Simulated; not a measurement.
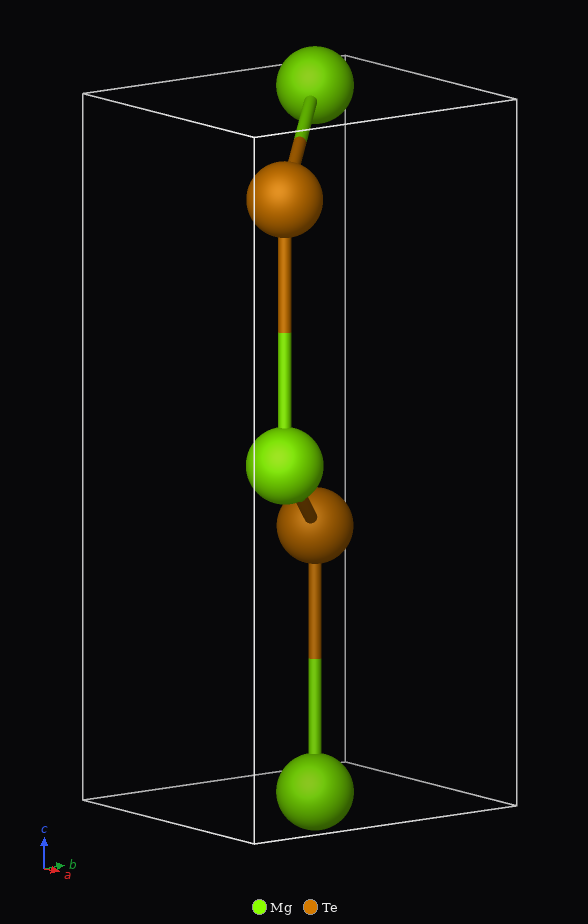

Drawn in the ball-and-stick manner and seen slightly off an axis. One conventional unit cell is outlined, and atoms on its boundary appear in each equivalent place.

The box has a = 4.33 Å, b = 4.33 Å, c = 7.05 Å, α = 90.00°, β = 90.00°, γ = 120.00°.

Contacts drawn as bonds: Mg–Te up to 3.34 Å (cut-off distances).

Formula?

MgTe. The cell holds 2 Mg, 2 Te, counting shared atoms by their share.

What is the Hermann-Mauguin symbol of the space group?

P6_3mc (No. 186), with Mg on 2b and Te on 2b.

What is the name of this structure type?

Wurtzite.

Describe the bonded network.

The bonds build a three-dimensional framework.

The model was built from a structure listed in the Materials Project. Later steps of the study changed the cell or its atoms. A calculation with the program used it as input.

At this level of theory the cell isn't at rest (compressed, at 9 GPa), so its distances can differ from those at equilibrium, the more so the softer the solid.

Timing: the run behind this (4 atoms in its input, 3 SCF iterations) took 31 s (wall time) on one thread of Arm Neoverse V2, with a peak memory of 0.34 GiB. The host was shared with other jobs. The program was a development build.
